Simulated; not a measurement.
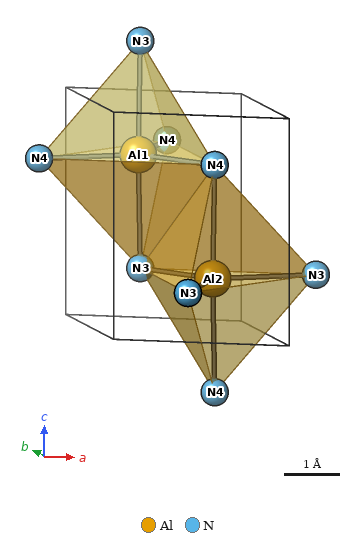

The input geometry of run 1 (polyhedral view of the cell of the calculation, seen slightly off an axis; polyhedra are completed across the faces of the cell; atoms are numbered from 1 in the order of the input).

## AlN: a changed input and its effect

System: AlN (Amm2, 4 atoms in the cell).
Method of run 1: DFT PBEsol, scalar-relativistic, plane waves, PAW, no spin polarisation.

The structure derives from a Materials Project entry. Text and figures count atoms from 1; the logs count them from 0 in places.

### Input, run 1
```yaml
crystal:
  lattice:
    - [3.3121157418, 0.0, 0.0]
    - [-1.6560578709, 2.8683763727, 0.0]
    - [0.0, 0.0, 4.187563]
  atoms:
    - { symbol: Al, position: [0.3202597352, 0.6601298676, 0.75] }
    - { symbol: Al, position: [0.6535930685, 0.3267965343, 0.25] }
    - { symbol: "N", position: [0.3333333333, 0.6666666667, 0.25] }
    - { symbol: "N", position: [0.6666666667, 0.3333333333, 0.75] }
basis:
  ecutwfc: 420
kpoints:
  mp_grid: { grid: [12, 12, 6] }
hamiltonian:
  xc: pbesol
scf:
  occupations: { method: gaussian, width: 0.05 }
output:
  forces: true
  stress: true
  eigenvalues: true
```

Command:
```bash
dft run input.yaml --threads 1 --pin off --max-ram 2560MiB --backend cpu --events-out ev --progress --plain --runs-dir out
```

Hardware: 1 thread of Arm Neoverse V2, 112 GiB of memory available, shared host.

### Output, shortened to warnings, some set-up lines, iterations and results (run 1)
```
Basis set: ecut = 420 eV, 769 PW (Γ), exchange–correlation on 48×48×60 points (8 copies of the dense FFT grid, shifted against one another)
Symmetry: 4 space group operations
k-points: 172 of 864 (time reversal used)
Initial density: superposition of atomic densities (neutral atoms: chi_scale 0, normalization atom), corrected by the library's trained network
[...]
SCF iter   1: F=—  HF=-1811.531368 eV  |F-HF|=—  |Δ(HF+E_count)|=         —  Δρ=8.25e-3  dr2=2.77e-2  ethr=1.77e-3  ⟨swp⟩=5.7  Hψ=13410  notcnv=0
SCF iter   2: F=—  HF=-1811.524323 eV  |F-HF|=—  |Δ(HF+E_count)|=   7.04e-3  Δρ=3.34e-3  dr2=3.36e-3  ethr=1.73e-4  ⟨swp⟩=2.4  Hψ=5195  notcnv=0
SCF iter   3: F=—  HF=-1811.523306 eV  |F-HF|=—  |Δ(HF+E_count)|=   1.02e-3  Δρ=5.81e-4  dr2=4.66e-5  ethr=2.10e-5  ⟨swp⟩=2.1  Hψ=3164  notcnv=0
SCF iter   4: F=—  HF=-1811.523198 eV  |F-HF|=—  |Δ(HF+E_count)|=   1.08e-4  Δρ=5.13e-5  dr2=4.05e-7  ethr=2.91e-7  ⟨swp⟩=2.5  Hψ=3484  notcnv=0
SCF iter   5: F=-1811.523198 eV  HF=-1811.523198 eV  |F-HF|=2.61e-8  |Δ(HF+E_count)|=   2.10e-7  Δρ=9.32e-6  dr2=3.27e-8  ethr=2.53e-9  ⟨swp⟩=2.1  Hψ=3141  notcnv=0
SCF iter   6: F=-1811.523198 eV  HF=-1811.523198 eV  |F-HF|=5.55e-8  |Δ(HF+E_count)|=   8.00e-9  Δρ=1.17e-5  dr2=6.19e-8  ethr=2.04e-10  ⟨swp⟩=2.1  Hψ=7253  notcnv=0
SCF 1 converged in 6 iterations: F = -1811.523198 eV  dr2 = 6.19e-8
SCF converged after 6 iterations
Free energy (F): -1811.523198 eV
Harris-Foulkes:  -1811.523198 eV  (|F-HF|=5.55e-8)
Internal energy: -1811.523198 eV  (E = F + TS)
E sigma→0 (E₀):  -1811.523198 eV
Fermi energy:    10.485443 eV
--- Per-component energies (eV) ---
  E_band       = 38.750775
  E_kinetic    = 319.323053
  E_local      = -432.206326  (includes V_loc(G=0)·N_el)
  E_nonlocal   = 109.880140
  E_hartree    = 151.941147
  E_xc         = -202.151623
  E_vxc        = -216.049106  (∫ρ·V_xc dr)
  E_paw        = -1154.937342  (= ΣΔE_a)
  E_vpaw       = -46.079334  (= ΣTr[D̂ρ^β])
  E_aug_tail   = 0.000188  (compensation charges beyond the density's cutoff)
  E_ewald      = -603.466910
  E_core_change = 0.094476  (= ΣΔE_core)
  E_smearing   = -0.000000  (= −TS)
  E_closure    = 0.000000  (closes the sum)
  Σ components = -1811.523198   (vs F -1811.523198, Δ=0.00e0)
--- Forces (eV/Å), atoms counted from 1 ---
  atom   1  Al     0.51350908     0.29647460    -0.00000000
  atom   2  Al     0.45420500     0.26223538     0.00000000
  atom   3  N     -0.45220941    -0.26108322     0.00000000
  atom   4  N     -0.51550462    -0.29762673     0.00000000
  max |Σ_I F_I| component: 4.93e-8 eV/Å
--- Stress (GPa, compression-positive) ---
       -2.772986       0.121707      -0.000000
        0.121707      -2.913521       0.000000
       -0.000000       0.000000      -4.063833
  P = ⅓ Tr σ = -3.2501 GPa (-32.501 kbar)
```

For run 2 the input was changed thus:
```diff
+  ecutrho_ratio: 6
+  dispersion: d4
```

Predict how the results change.

The total energies belong to different models, so their difference says nothing on which is more stable or more accurate. The pressure goes from −3.25 to −6.04 GPa. The number of SCF iterations is the same.

### Output, shortened to warnings, some set-up lines, iterations and results (run 2)
```
Basis set: ecut = 420 eV, 769 PW (Γ), exchange–correlation on 60×60×72 points (8 copies of the dense FFT grid, shifted against one another)
Symmetry: 4 space group operations
k-points: 172 of 864 (time reversal used)
Initial density: superposition of atomic densities (neutral atoms: chi_scale 0, normalization atom), corrected by the library's trained network
[...]
SCF iter   1: F=—  HF=-1812.252919 eV  |F-HF|=—  |Δ(HF+E_count)|=         —  Δρ=8.26e-3  dr2=2.78e-2  ethr=1.77e-3  ⟨swp⟩=5.7  Hψ=13410  notcnv=0
SCF iter   2: F=—  HF=-1812.245872 eV  |F-HF|=—  |Δ(HF+E_count)|=   7.05e-3  Δρ=3.35e-3  dr2=3.37e-3  ethr=1.73e-4  ⟨swp⟩=2.4  Hψ=5197  notcnv=0
SCF iter   3: F=—  HF=-1812.244851 eV  |F-HF|=—  |Δ(HF+E_count)|=   1.02e-3  Δρ=5.87e-4  dr2=4.69e-5  ethr=2.10e-5  ⟨swp⟩=2.1  Hψ=3162  notcnv=0
SCF iter   4: F=—  HF=-1812.244885 eV  |F-HF|=—  |Δ(HF+E_count)|=   3.33e-5  Δρ=5.17e-5  dr2=3.79e-7  ethr=2.93e-7  ⟨swp⟩=2.4  Hψ=3308  notcnv=0
SCF iter   5: F=-1812.244885 eV  HF=-1812.244885 eV  |F-HF|=2.06e-8  |Δ(HF+E_count)|=   1.98e-7  Δρ=8.59e-6  dr2=2.65e-8  ethr=2.37e-9  ⟨swp⟩=2.6  Hψ=3273  notcnv=0
SCF iter   6: F=-1812.244885 eV  HF=-1812.244885 eV  |F-HF|=4.25e-8  |Δ(HF+E_count)|=   5.90e-9  Δρ=1.03e-5  dr2=4.74e-8  ethr=1.65e-10  ⟨swp⟩=2.1  Hψ=7172  notcnv=0
SCF 1 converged in 6 iterations: F = -1812.244885 eV  dr2 = 4.74e-8
SCF converged after 6 iterations
Free energy (F): -1812.244885 eV
Harris-Foulkes:  -1812.244885 eV  (|F-HF|=4.25e-8)
Internal energy: -1812.244885 eV  (E = F + TS)
E sigma→0 (E₀):  -1812.244885 eV
Fermi energy:    10.485444 eV
--- Per-component energies (eV) ---
  E_band       = 38.750799
  E_kinetic    = 319.323041
  E_local      = -432.206140  (includes V_loc(G=0)·N_el)
  E_nonlocal   = 109.880150
  E_hartree    = 151.941136
  E_xc         = -202.151622
  E_vxc        = -216.049100  (∫ρ·V_xc dr)
  E_paw        = -1154.937343  (= ΣΔE_a)
  E_vpaw       = -46.079334  (= ΣTr[D̂ρ^β])
  E_aug_tail   = 0.000015  (compensation charges beyond the density's cutoff)
  E_ewald      = -603.466910
  E_disp       = -0.721686  (pairwise vdW)
  E_core_change = 0.094476  (= ΣΔE_core)
  E_smearing   = -0.000000  (= −TS)
  E_closure    = 0.000000  (closes the sum)
  Σ components = -1812.244885   (vs F -1812.244885, Δ=0.00e0)
--- Forces (eV/Å), atoms counted from 1 ---
  atom   1  Al     0.51305008     0.29620960    -0.00000000
  atom   2  Al     0.45375845     0.26197756     0.00000000
  atom   3  N     -0.45176080    -0.26082422     0.00000000
  atom   4  N     -0.51504792    -0.29736306     0.00000000
  max |Σ_I F_I| component: 1.96e-7 eV/Å
--- Stress (GPa, compression-positive) ---
       -5.575325       0.121862      -0.000000
        0.121862      -5.716040       0.000000
       -0.000000       0.000000      -6.826222
  P = ⅓ Tr σ = -6.0392 GPa (-60.392 kbar)
```

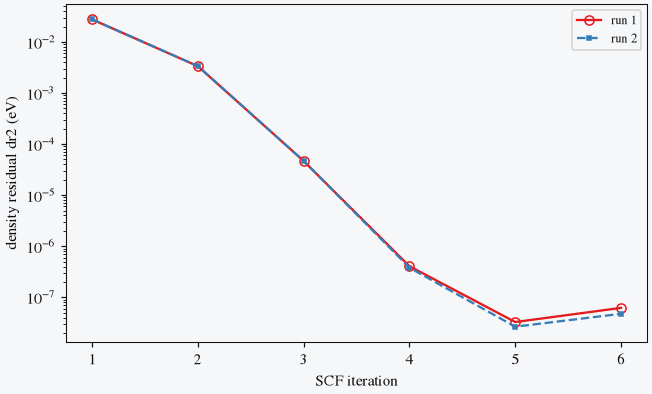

Convergence of the two runs: density residual dr2 against the SCF iteration. Run 1 takes 6 iterations in all, and run 2 takes 6.

### The two runs side by side

| quantity | run 1 | run 2 |
| --- | --- | --- |
| outcome | converged | converged |
| free energy per atom (eV) | −452.8808 | −453.0612 |
| gap on the mesh (eV) | 3.17 | 3.17 |
| pressure (GPa) | −3.25 | −6.04 |
| largest force (eV/Å) | 0.595 | 0.595 |
| SCF iterations | 6 | 6 |
| irreducible k-points | 172 | 172 |
| plane waves at Γ | 769 | 769 |
| wall time (shared host) | 6.8 s | 7.1 s |

For run 2: The cell is under a tension of 6.0 GPa at this level, so it is not at its equilibrium volume.
